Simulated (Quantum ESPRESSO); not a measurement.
## Run report: Ga$_{2}$AsP, single-point calculation (part 3 of 3)

Ga$_{2}$AsP (R3m, 4 atoms in the cell); Kohn-Sham DFT of a periodic cell, PBEsol, GBRV 1.5 PBEsol, no spin polarisation (Quantum ESPRESSO 7.5); cutoff 761.92 eV, 8×8×8 k-mesh, fermi-dirac of 0.05 eV. The structure derives from a Materials Project entry. The volume is scaled by 1.06.

Geometry of the input (Å; fractional positions):
```
2.0037  1.1568  6.5431
-2.0037  1.1568  6.5431
0.0000  -2.3136  6.5431
As 0.8751  0.8751  0.8751
Ga 0.4975  0.4975  0.4975
Ga 0.0024  0.0024  0.0024
P  0.3750  0.3750  0.3750
```

What the program printed, continued:
```
   -87.4019 -87.3940 -87.3940 -87.2402 -87.2402 -87.2330  -8.0309  -7.9896
    -7.9647  -7.9230  -7.9126  -7.8751  -7.8273  -7.8147  -7.7687  -7.7603
    -4.5171  -4.1812   1.6386   2.1963   3.9502   4.7852   4.8050   5.8216
     8.5852   9.3173   9.8140  11.5621  11.7223  12.2467  13.2993  13.4130
    14.6579

          k = 1.5154 0.8749-0.2210 (  4321 PWs)   bands (ev):

   -87.4019 -87.3940 -87.3940 -87.2402 -87.2402 -87.2330  -8.0229  -7.9818
    -7.9733  -7.9177  -7.9147  -7.8738  -7.8292  -7.8236  -7.7643  -7.7618
    -4.9379  -4.5719   2.2720   2.8790   4.8461   5.3142   5.3576   6.2738
     8.7459   9.2870  10.4385  11.0440  11.0527  12.0343  12.1483  12.4721
    14.6045

          k = 1.5154 0.6249-0.1768 (  4336 PWs)   bands (ev):

   -87.4019 -87.3940 -87.3940 -87.2402 -87.2402 -87.2330  -8.0275  -7.9886
    -7.9671  -7.9209  -7.9140  -7.8736  -7.8286  -7.8175  -7.7672  -7.7611
    -4.6290  -4.3308   2.0858   2.2429   4.3144   4.4313   5.2688   5.6175
     9.3423   9.7872  10.1481  10.2619  11.6771  12.1642  12.5789  13.0224
    14.7047

          k = 0.0000 0.0000-0.5303 (  4332 PWs)   bands (ev):

   -87.4019 -87.3940 -87.3940 -87.2402 -87.2402 -87.2330  -8.0210  -7.9771
    -7.9771  -7.9151  -7.9151  -7.8760  -7.8278  -7.8278  -7.7623  -7.7623
    -5.0551  -4.7523   2.5560   2.8381   5.7146   5.7146   6.2893   6.2893
     7.9200   8.3568  10.9677  10.9677  11.4185  11.4185  12.1276  12.6404
    15.2188

     the Fermi energy is     6.9917 ev

!    total energy              =    -885.54656162 Ry
     estimated scf accuracy    <          2.3E-10 Ry
     smearing contrib. (-TS)   =      -0.00000228 Ry
     internal energy E=F+TS    =    -885.54655934 Ry

     The total energy is F=E-TS. E is the sum of the following terms:
     one-electron contribution =    -816.88639700 Ry
     hartree contribution      =     423.14113719 Ry
     xc contribution           =    -133.07178346 Ry
     ewald contribution        =    -358.72951608 Ry

     convergence has been achieved in  12 iterations

     Computing stress (Cartesian axis) and pressure

          total   stress  (Ry/bohr**3)                   (kbar)     P=      -41.31
  -0.00028157   0.00000000   0.00000000          -41.42        0.00        0.00
  -0.00000000  -0.00028157  -0.00000000           -0.00      -41.42       -0.00
   0.00000000  -0.00000000  -0.00027940            0.00       -0.00      -41.10

=------------------------------------------------------------------------------=
   JOB DONE.
=------------------------------------------------------------------------------=
```

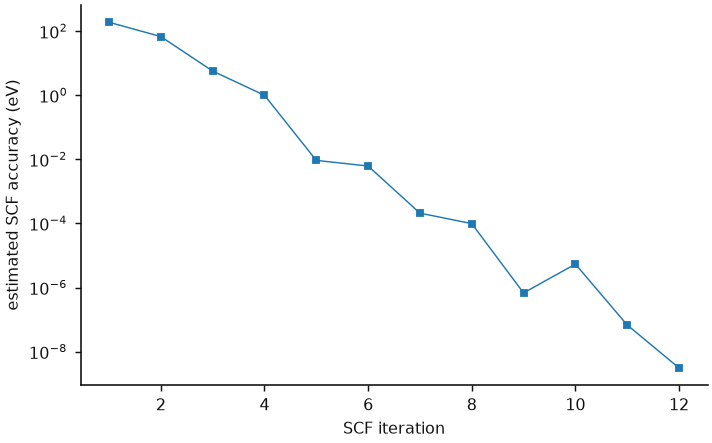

Convergence of the self-consistent field: estimated SCF accuracy against the iteration. The field takes 12 iterations in all.

Time and hardware: the PBEsol single point behind this (4 atoms in its input) took 3.2 min of wall time on 2 MPI ranks of Intel Xeon 6975P-C (Granite Rapids). Command: `OMP_NUM_THREADS=1 mpirun -n 2 pw.x -nk 2 -in pw.in > pw.out`. The host was shared with other jobs, which can slow a run.
